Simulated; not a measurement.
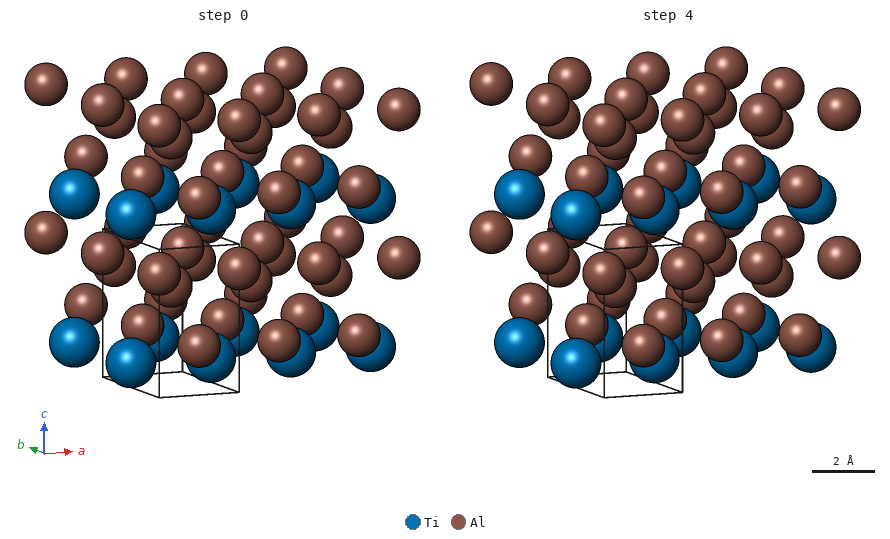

The structure of crystalline TiAl3 (set up in Pmm2) before (left) and after (right) a relaxation, at one scale.

A spheres-only model of the cell of the calculation, repeated 3 × 2 × 2 with one cell outlined, seen slightly off an axis.

Case: relaxed functional: r2SCAN.

Level of theory: DFT r2SCAN, scalar-relativistic, plane waves, PAW.

The input:
```yaml
crystal:
  lattice:
    - [2.839677, 0.0, 0.0]
    - [0.0, 4.681264, 0.0]
    - [0.0, 0.0, 4.900742]
  atoms:
    - { symbol: Ti, position: [0.0, 0.5, 0.165916] }
    - { symbol: Al, position: [0.5, 0.5, 0.667271] }
    - { symbol: Al, position: [0.5, 0.0, 0.330912] }
    - { symbol: Al, position: [0.0, 0.0, 0.8359] }
basis:
  ecutwfc: 500
kpoints:
  mp_grid: { grid: [14, 10, 10] }
hamiltonian:
  xc: r2scan
scf:
  occupations: { method: gaussian, width: 0.1 }
output:
  forces: true
  stress: true
  eigenvalues: true
relax:
  adjacent_minimum: "off"
  f_tol: 0.01
  max_steps: 60
  cell: { stress_tol: 0.05 }
```

Command:
```bash
dft run input.yaml --threads 1 --pin off --max-ram 2560MiB --backend cpu --events-out ev --progress --plain --runs-dir out
```

What changed between the two?

Answer. The atom that moves furthest relative to the cell is Al2 (0.016 Å along −c). By element the largest moves are Al 0.016 Å, Ti 0.010 Å. The volume changes by −2.0 %, with a 2.840 → 2.785 Å (−1.9 %), b 4.681 → 4.675 Å (−0.1 %), c 4.901 → 4.902 Å (0.0 %). Near-neighbour distances that change, for instance: Al2–Al2 2.840 → 2.785 Å, Ti1–Ti1 2.840 → 2.785 Å, Al2–Al3 2.863 → 2.843 Å, Ti1–Al2 2.838 → 2.820 Å. The space group stays Pmm2 (No. 25). The energy falls by 15.9 meV per cell of the calculation in 3 accepted moves (4 points after the start). The largest force component goes from 0.04 to 0.0033 eV/Å. The pressure goes from −2.17 to −0.01 GPa. At 1 point the geometry stayed and the basis and grid were re-selected for the new cell (energy shift of 0.2 meV per cell of the calculation at most each time). Cost: 2.3 min on 1 thread of Intel(R) Xeon(R) 6975P-C (Granite Rapids), on a shared host, peak memory 0.85 GiB.
